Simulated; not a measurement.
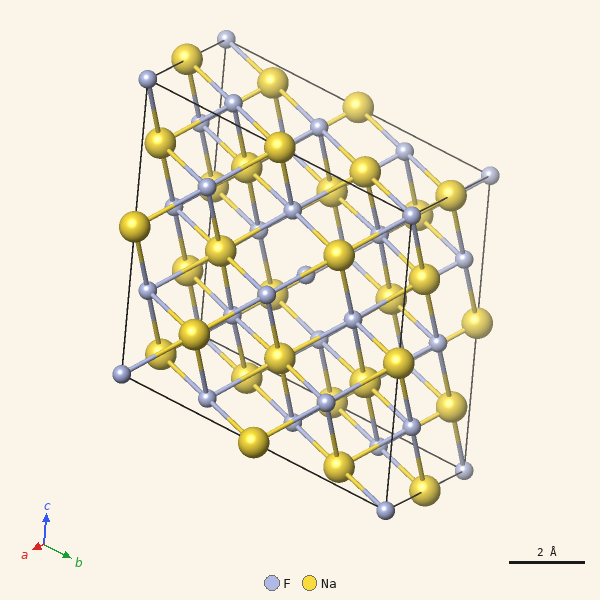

An orthographic ball-and-stick view of the structure, slightly off an axis. The edges of the supercell are marked. The host is NaF, in a cell of 32 sites, and the cell carries a charge of +1.

Q: Identify the point defect.

A: Fluorine on a sodium site (an antisite). It has no bonds drawn to it.

The calculation used DFT PBE, scalar-relativistic, plane waves, PAW, with E_cut = 420 eV, a 2×2×2 sampling of the Brillouin zone, Gaussian smearing of 0.01 eV, collinear spins.

Q: Is there a net spin in the supercell?

A: Yes, a net moment of 3.0 μB per cell in this solution.

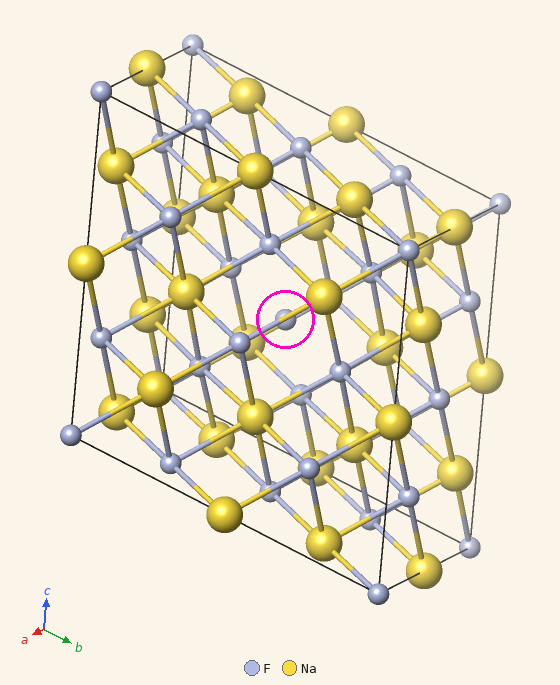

The same cell with a ring at the defect's site.

The atoms were relaxed in the host's cell with the program, DFT PBE, scalar-relativistic, plane waves, PAW.

Cost: the PBE relaxation behind this (32 atoms in its input) took 41 s (wall time) on 4 threads of Arm Neoverse V1, with a peak memory of 1.3 GiB. The machine was shared, and the program was a development build.
